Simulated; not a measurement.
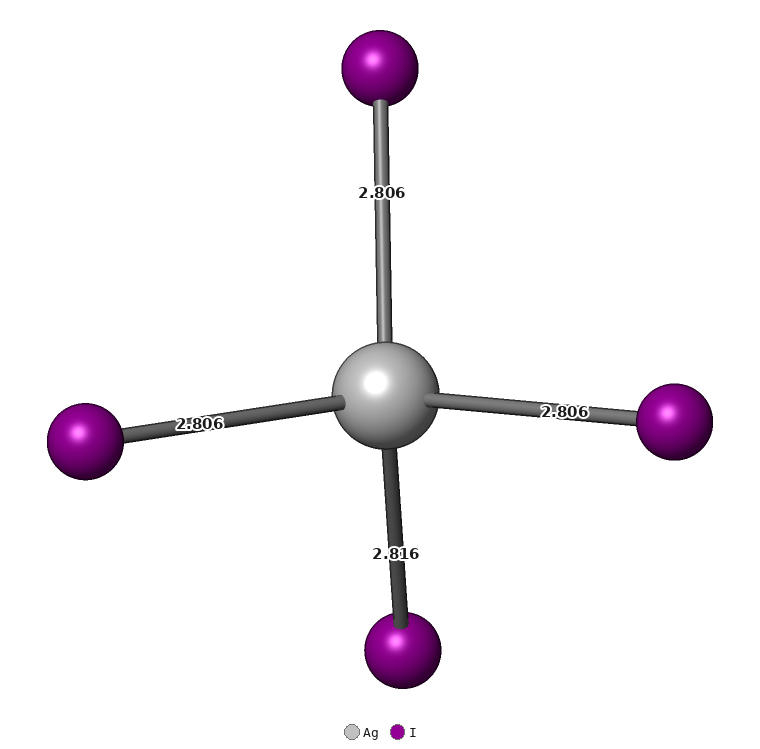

The surroundings of site Ag1 (at 0.333, 0.667, 0.000) in AgI (P6_3mc), with bond lengths in Å.

Origin of the cell: a calculation's input that goes back to an entry of the Crystallography Open Database (an earlier step may have relaxed or displaced it).

```
Ag I
1.0
     4.58000    0.00000    0.00000
    -2.29000    3.96640    0.00000
     0.00000    0.00000    7.51000
Ag I
2 2
Cartesian
  0.0000 2.6443 0.0000
  2.2900 1.3221 3.7550
  0.0000 2.6443 4.6937
  2.2900 1.3221 0.9387
```

Bond valence s = exp((R0 − d)/b), R0 fitted to published crystal structures with b = 0.37 Å; R0 in Å: Ag+–I 2.343.

Calculate the bond-valence sum of Ag1 from the bonds drawn.

3 × 0.286 + 1 × 0.278 = 1.14 v.u., against a formal valence of 1: overbonded (bonds short for this ion) by 0.14.

And over the whole structure?

```tsv
site	x, y, z	formal valence	bond-valence sum	difference
Ag1	0.333, 0.667, 0.000	+1	1.14	0.14
I1	0.333, 0.667, 0.625	−1	1.14	0.14
```

These sums include all anions within 5 Å. The global instability index (root mean square of the differences over all atoms) is 0.14 v.u.: moderate strain, common in real structures. The cell was not relaxed for this table, and a volume that is off by a few per cent shifts all sums together.

The PBE single point behind this (16 atoms in its input) took 23 s of wall time on 4 threads of Arm Neoverse N1. Command: `dft run input.yaml --threads 4 --pin off --max-ram 5120MiB --backend cpu --events-out ev --progress --plain --runs-dir out`. The host was shared, and the program was a development build.
